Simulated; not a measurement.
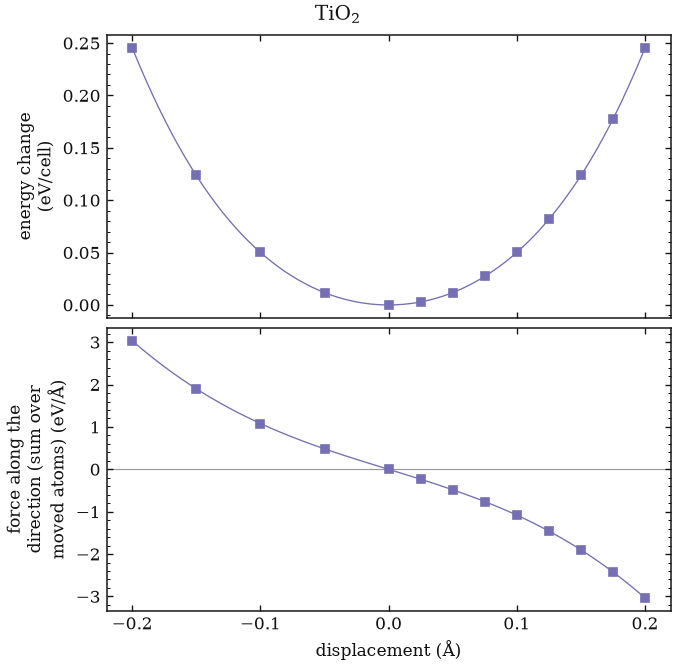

The plot gives the computed energy change and force along the direction (sum over moved atoms) against displacement for TiO₂, space group P4_2/mnm (No. 136).

Structure:
```yaml
crystal:
  lattice:
    - [4.59125, 0.00000, 0.00000]
    - [0.00000, 4.59125, 0.00000]
    - [0.00000, 0.00000, 2.93899]
  atoms:
    - { symbol: Ti, position: [0.00000, 0.00000, 0.00000] }
    - { symbol: Ti, position: [0.50000, 0.50000, 0.50000] }
    - { symbol: O, position: [0.30444, 0.30444, 0.00000] }
    - { symbol: O, position: [0.19556, 0.80444, 0.50000] }
    - { symbol: O, position: [0.69556, 0.69556, 0.00000] }
    - { symbol: O, position: [0.80444, 0.19556, 0.50000] }
```

Calculation: one atom of a crystal moved along a line, all else fixed, by plane-wave density functional theory with PAW datasets, free energies less that of the undisturbed cell; scalar-relativistic. Level: PBEsol, no spin polarisation.

- wave cutoff: 420 eV
- k mesh: 6×6×10
- occupations: Gaussian
- smearing width: 0.05 eV
- k shift: (0, 0, 0) (mesh steps)
- start: relaxed
- moved atom: 1
- direction: (0.4623, −0.4623, −0.7567) (Cartesian unit vector)

The points at displacement −0.15, −0.05, 0.1 and 0.2 follow from computed ones by symmetry.

> Is the given structure stable along this path?

Yes: the energy rises on both sides of the starting structure, which is therefore a minimum along this path.

> Read off the course of the force along the direction (sum over moved atoms).

It falls from 3.04 eV/Å at displacement −0.200 Å to −3.04 eV/Å at 0.200 Å, and changes sign near 0.000 Å.

The computed values:

```tsv
displacement (Å)	energy change (eV/cell)	force along the direction (sum over moved atoms) (eV/Å)
-0.200	0.2456	3.04
-0.150	0.1236	1.90
-0.100	0.0502	1.08
-0.050	0.0118	0.48
0.000	0.0000	0.00
0.025	0.0029	-0.23
0.050	0.0118	-0.48
0.075	0.0273	-0.76
0.100	0.0502	-1.08
0.125	0.0818	-1.46
0.150	0.1236	-1.90
0.175	0.1775	-2.42
0.200	0.2456	-3.04
```

Cost: 9 of the runs behind this (PBEsol single point; inputs of 6 atoms) needed 6.5 to 14 s of wall time each (median 13 s), on one thread of Intel Xeon Platinum 8488C (Sapphire Rapids). Launch command: `dft run input.yaml --threads 1 --pin off --max-ram 2560MiB --backend cpu --events-out ev --progress --plain --runs-dir out`. The hosts were shared, and the program was a development build.
